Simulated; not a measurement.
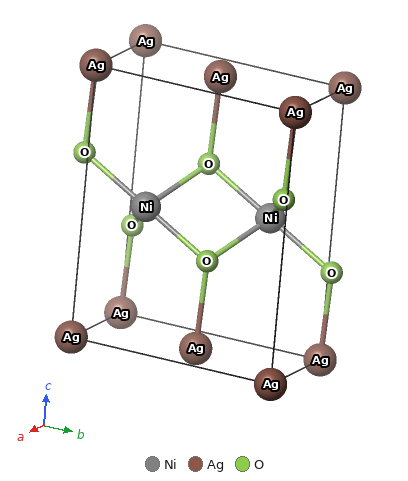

A ball-and-stick rendering, viewed slightly off an axis. Atoms at the boundary of the cell (the run's own, in a reduced setting) (the box) are drawn once for each face, edge or corner they touch.

```xyz
8
Lattice="1.4899 2.5805 0.0000 -4.4696 2.5805 0.0000 0.0000 -1.7203 6.2082" Properties=species:S:1:pos:R:3 pbc="T T T"
Ni    0.0000    1.7203    3.1041
Ni   -2.9797    1.7203    3.1041
Ag    0.0000    0.0000    0.0000
Ag   -1.4899    2.5805    0.0000
O     0.0000    0.0000    2.1511
O    -1.4899    2.5805    2.1511
O    -1.4899    0.8602    4.0571
O    -2.9797    3.4407    4.0570
```

All computed values are from the program, DFT, PAW plane waves, r2SCAN. Settings: 500 eV cutoff, k-points about 0.35 Å⁻¹ apart, Fermi-Dirac smearing of 0.1 eV, collinear spins.

> What does the calculation find for the magnetism?

In the lowest state found: ferromagnetic (within this cell). Site moments: 2 Ni +1.0 μB. The net spin moment of the whole cell is 2.0 μB.

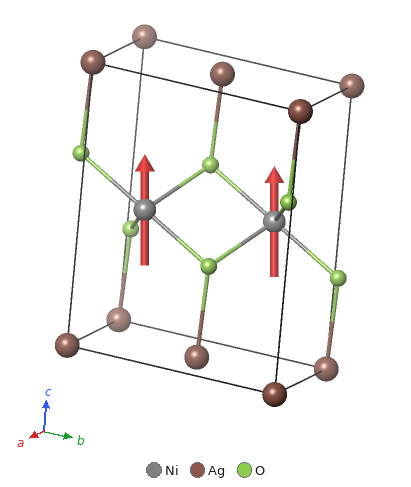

Arrows are the site magnetic moments above 0.25 μB (those induced on non-metal atoms are left out); longer means larger, and red and blue are up and down (without spin-orbit coupling the axis itself is arbitrary).

The geometry is that of a structure as deposited in the Crystallography Open Database, scaled to 104.2 % of the listed volume, without relaxation. The program was used for an electronic-structure calculation on it.

At this level of theory the cell isn't at rest (stretched, at -7 GPa), so its distances can differ from those at equilibrium, the more so the softer the solid, and its magnetic state may change on relaxation.

Run time: the run behind this (8 atoms in its input) needed 3 min of wall time on one thread (processor not recorded). The program was a development build.
